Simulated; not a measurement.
**MoS$_{2}$: density, localisation and related maps**

The calculation's input:

```
crystal:
  lattice:
    - [3.1492859261, 0.0, 0.0]
    - [-1.5746429631, 2.7273616158, 0.0]
    - [0.3628165869, 0.0, 12.0938862292]
  atoms:
    - { symbol: Mo, position: [0.6674142122, 0.335526846, 0.2498968285] }
    - { symbol: Mo, position: [0.3325857878, 0.664473154, 0.7501031715] }
    - { symbol: S, position: [0.324748254, 0.6689781441, 0.379365532] }
    - { symbol: S, position: [0.6564721173, 0.3310264316, 0.8795659771] }
    - { symbol: S, position: [0.3435278827, 0.6689735684, 0.1204340229] }
    - { symbol: S, position: [0.675251746, 0.3310218559, 0.620634468] }
basis:
  ecutwfc: 420
kpoints:
  mp_grid: { grid: [12, 12, 4] }
hamiltonian:
  xc: pbe
  dispersion: d3bj
scf:
  occupations: { method: gaussian, width: 0.02 }
output:
  forces: true
  stress: true
  eigenvalues: true
  write_density: true
  write_potential: true
  elf: true
  volumetric_format: npy
relax:
  adjacent_minimum: "off"
  f_tol: 0.008
  max_steps: 40
```

Run with:

```sh
dft run input.yaml --threads 1 --pin off --max-ram 2560MiB --backend cpu --events-out ev --progress --plain --runs-dir out
```

Below, planes, directions and counts refer to the conventional cell (a = 3.15 Å, b = 5.45 Å, c = 12.10 Å, α = 90.00°, β = 91.72°, γ = 90.00°).

The fields are those of the relaxed geometry.

Space group C2/c; a cell that goes back to a database of computed crystals (as listed there, or changed since), not necessarily the ambient phase; computed without spin polarisation.

All numbers below come from DFT PBE+D3(BJ), scalar-relativistic, plane waves, PAW.

In a PAW calculation such maps are meaningful between the atoms, not at the nuclei.

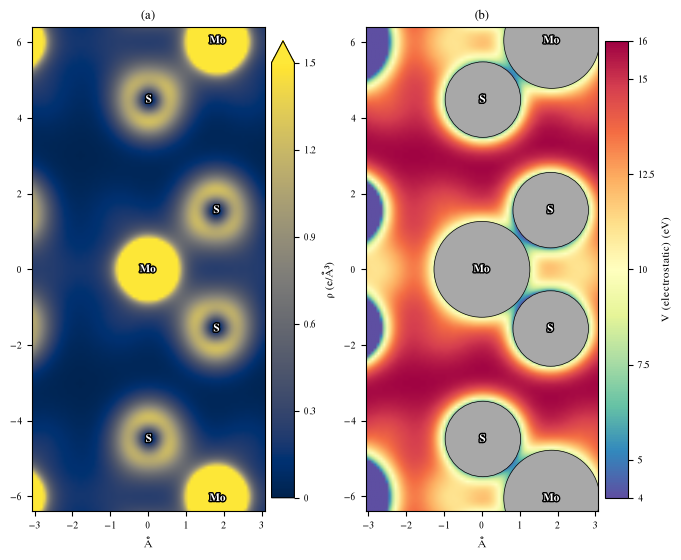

Figure 1. (a) valence pseudo-density; (b) electrostatic potential (local pseudopotential plus Hartree) felt by an electron on the (100) plane of the conventional cell. Grey discs cover the atomic cores in the potential map.

Q: Interpret the plot.

A:
- The plane passes through Mo and S nuclei.
- Mo–S (2.40 Å): ρ at the midpoint is about 0.61 e/Å³.
- Between the atoms the lowest density in this plane is 0.02 e/Å³.
- Outside the cores the potential energy rises away from the atoms and is highest about 2.3 Å from the nearest atoms; its zero is arbitrary.

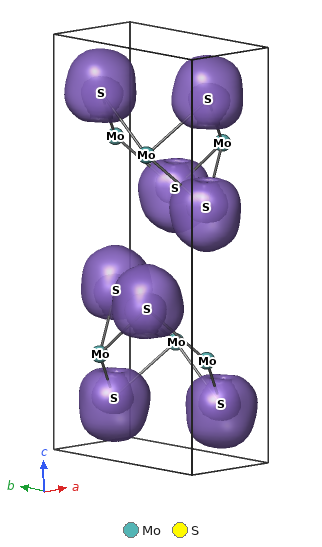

Figure 2. Isosurface of the electron localisation function at 0.75 (purple), seen at an oblique angle. Only the valence region is drawn (cores and ρ < 0.01 e/Å³ removed). Sticks mark near contacts.

Q: Identify the bonds, lone pairs and shells in this picture.

A: At this value the surface marks out eight regions wrapped around S (the valence shell of each), counted in one cell of 12 atoms. Any copies at cell faces, edges or corners count once. Profiles from the grid: Mo–S (2.40 Å): the ELF peaks at about 0.85 in the valence shell of S, 0.8 Å from its nucleus, and is about 0.45 at the midpoint.

Q: Metal or insulator at this level of theory?

A: It is gapped, with a Kohn–Sham gap of 0.78 eV on the k-point mesh, an upper bound to the gap of this method.

Time and hardware: a run of the PBE+D3(BJ) relaxation behind this (6 atoms in its input) needed 2.9 min on one thread of Intel Xeon Platinum 8488C (Sapphire Rapids), with a peak memory of 0.95 GiB. The host was shared, so the time is rough. The program was a development build.
